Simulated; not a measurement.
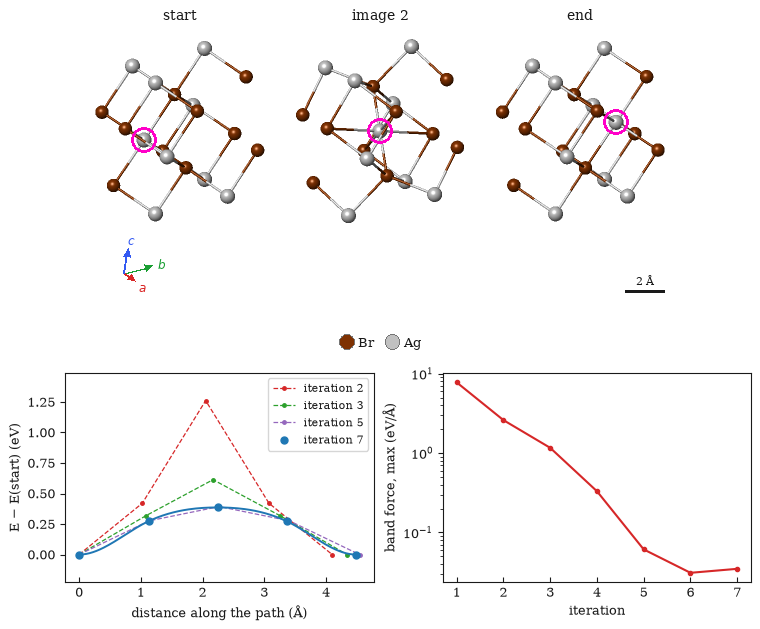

A nudged-elastic-band calculation for a defect cell of composition Ag₇Br₈ with an Ag vacancy (15 atoms in the cell). Images are numbered from 0 (start) to 4 (end). The plot follows the band through its iterations. The picture is a ball-and-stick view of the atoms within 5.0 Å of the middle of the path, seen slightly off an axis. The moving atom is ringed, with any periodic copies. Bonds to atoms that aren't drawn are left out.

All numbers below come from DFT, PAW plane waves, PBE.

Input
```yaml
crystal:
  lattice:
    - [0.0, 5.726554, 5.726554]
    - [5.726554, 0.0, 5.726554]
    - [5.726554, 5.726554, 0.0]
  atoms:
    - { symbol: Br, position: [0.24839169, 0.25372432, 0.24899541] }
    - { symbol: Ag, position: [0.0017832, -0.00207613, -0.00342384] }
    - { symbol: Br, position: [0.24851022, 0.25126265, 0.75112419] }
    - { symbol: Ag, position: [0.00039183, -0.00278916, 0.50418194] }
    - { symbol: Br, position: [0.24713673, 0.755884, 0.25196261] }
    - { symbol: Ag, position: [0.0046948, 0.49943258, 0.00158745] }
    - { symbol: Br, position: [0.2512201, 0.75372477, 0.7432951] }
    - { symbol: Ag, position: [0.00340273, 0.49733842, 0.49941427] }
    - { symbol: Br, position: [0.74795193, 0.24825513, 0.25281874] }
    - { symbol: Ag, position: [0.49645532, 0.00436582, -0.00117467] }
    - { symbol: Br, position: [0.75503083, 0.25249708, 0.75068564] }
    - { symbol: Br, position: [0.74957873, 0.75360513, 0.24731844] }
    - { symbol: Ag, position: [0.5017254, 0.50100791, -0.00427522] }
    - { symbol: Br, position: [0.75028056, 0.75280342, 0.74869093] }
    - { symbol: Ag, position: [0.50483185, 0.49762751, 0.49754884] }
kpoints:
  mp_grid: { grid: [2, 2, 2] }
magnetization:
  spin_polarized: false
scf:
  occupations: { method: cold, width: 0.15 }
hamiltonian:
  pseudopotentials: { kind: paw }
  xc: pbe
basis:
  ecutwfc: 420
neb:
  images: 3
  relax_end_points: true
  climbing: true
  f_tol: 0.05
  max_iterations: 40
  order_check: false
  final_atoms:
    - { symbol: Br, position: [0.24839169, 0.25372432, 0.24899541] }
    - { symbol: Ag, position: [0.0017832, -0.00207613, -0.00342384] }
    - { symbol: Br, position: [0.24851022, 0.25126265, 0.75112419] }
    - { symbol: Ag, position: [0.00039183, -0.00278916, 0.50418194] }
    - { symbol: Br, position: [0.24713673, 0.755884, 0.25196261] }
    - { symbol: Ag, position: [0.0046948, 0.49943258, 0.00158745] }
    - { symbol: Br, position: [0.2512201, 0.75372477, 0.7432951] }
    - { symbol: Ag, position: [0.00340273, 0.49733842, 0.49941427] }
    - { symbol: Br, position: [0.74795193, 0.24825513, 0.25281874] }
    - { symbol: Ag, position: [0.49645532, 0.00436582, -0.00117467] }
    - { symbol: Br, position: [0.75503083, 0.25249708, 0.75068564] }
    - { symbol: Br, position: [0.74957873, 0.75360513, 0.24731844] }
    - { symbol: Ag, position: [0.5017254, 0.50100791, -0.00427522] }
    - { symbol: Br, position: [0.75028056, 0.75280342, 0.74869093] }
    - { symbol: Ag, position: [0.5026946, 0.99590348, 0.49854094] }
```

Command:
```bash
dft run input.yaml --threads 4 --pin off --max-ram 8192MiB --backend cpu --events-out ev --progress --plain --runs-dir out
```

Judge this run.

The run is converged, with reservations. The band converged in 7 iterations. The largest component of the band force went from 7.8 to 0.035 eV/Å. The climbing image converged on the top of the path. Its curvatures weren't checked. The first iteration put the highest image at 4.11 eV. The barrier is about 0.39 eV in both directions, with image 2 at the top; the ends have the same energy.

Limits of the set-up: the cell has an odd number of electrons but was run without spin polarisation; the k-point mesh may be coarse for a cell with partly filled bands; the periodic images lie only 8.1 Å apart, so the values are limited by the cell's size.

Cost: a run of the calculation behind this (15 atoms in its input) took 2.3 min of wall time on 4 threads of Intel Xeon Platinum 8488C (Sapphire Rapids), with a peak memory of 1.8 GiB. The host was shared, so the time is rough. The program was a development build.
